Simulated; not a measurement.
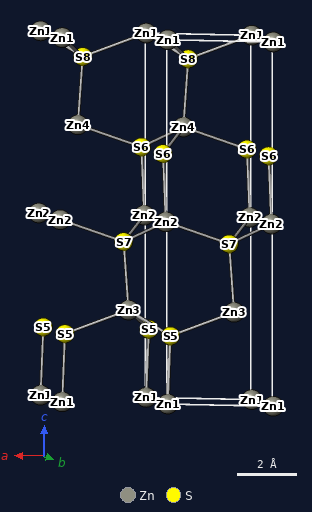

This is the input geometry for a relaxation of crystalline ZnS (set up in P2_1). Style: ball-and-stick. Shown: the cell of the calculation, repeated 2 × 1 × 1 with one cell outlined, from a free direction.

Case: mode 4 (57.0 1/cm) frozen in at 0.15 Å; cell and atoms relaxed.

The calculation used an electronic-structure code, DFT r2SCAN, scalar-relativistic, plane waves, PAW.

Input
```yaml
crystal:
  lattice:
    - [3.8087369231, 0.0, 0.0]
    - [-1.9043684615, 3.2984629317, 0.0]
    - [0.0, 0.0, 12.4664651483]
  atoms:
    - { symbol: Zn, position: [-0.0093972807, 0.0, 0.0001143926] }
    - { symbol: Zn, position: [0.0093972807, 0.0, 0.5001143926] }
    - { symbol: Zn, position: [0.2939501984, 0.6666666667, 0.2500706171] }
    - { symbol: Zn, position: [0.7060498016, 0.3333333333, 0.7500706171] }
    - { symbol: S, position: [-0.0353803304, 0.0, 0.1872361439] }
    - { symbol: S, position: [0.0353803304, 0.0, 0.6872361439] }
    - { symbol: S, position: [0.3401301096, 0.6666666667, 0.4375788464] }
    - { symbol: S, position: [0.6598698904, 0.3333333333, 0.9375788464] }
basis:
  ecutwfc: 500
kpoints:
  mp_grid: { grid: [6, 6, 2] }
hamiltonian:
  xc: r2scan
scf:
  occupations: { method: gaussian, width: 0.05 }
output:
  forces: true
  stress: true
  eigenvalues: true
relax:
  adjacent_minimum: "off"
  f_tol: 0.008
  max_steps: 80
  cell: { stress_tol: 0.08 }
```

Run as
```bash
dft run input.yaml --threads 2 --pin off --max-ram 5120MiB --backend cpu --events-out ev --progress --plain --runs-dir out
```

> Predict the outcome.

After 3 accepted moves (4 points after the start) the energy has fallen by 3.2 meV per atom. The largest force component goes from 0.12 to 0.00074 eV/Å. Pressure: −0.06 GPa at the start and 0.01 GPa at the end. The SCF was repeated once at an unchanged geometry on a basis and grid sized afresh for the cell, which shifted the energy by less than 0.05 meV per atom at most. The largest moves, 0.15 Å, are those of Zn3 and Zn4. Zn3 goes along +a. By element the largest moves are Zn 0.15 Å, S 0.13 Å. The cell stays as it was. Among the contacts that change: Zn3–S5 2.347 → 2.334 Å, Zn3–S5 (another image) 2.322 → 2.334 Å, Zn1–S8 2.341 → 2.333 Å, Zn3–S7 2.344 → 2.337 Å. Among the angles between lasting bonds that change: S6–Zn4–S8 105.8° → 109.6°, S6–Zn4–S8 113.4° → 109.6°, Zn2–S7–Zn3 105.9° → 109.5°. The space group (tolerance 0.01 Å) goes from P2_1 (No. 4) to P6_3mc (No. 186).

History of the run:

```tsv
step	E − E(0), meV/atom	largest force component, eV/Å	pressure, GPa	volume, Å³/atom	note
0	0.00	0.1190	-0.06	19.577	
1	-2.44	0.0963	-0.08	19.594	
2	-3.23	0.0089	0.07	19.559	
3	-3.25	0.0008	0.01	19.575	
4	-3.25	0.0007	0.01	19.575	same geometry, new basis
```

After the run, drawn alike:

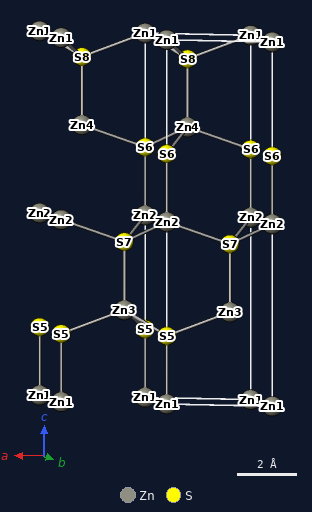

The r2SCAN cell relaxation behind this (8 atoms in its input) took 2.4 min on 2 threads of Arm Neoverse V2, with a peak memory of 0.82 GiB. The host was shared, and the program was a development build.
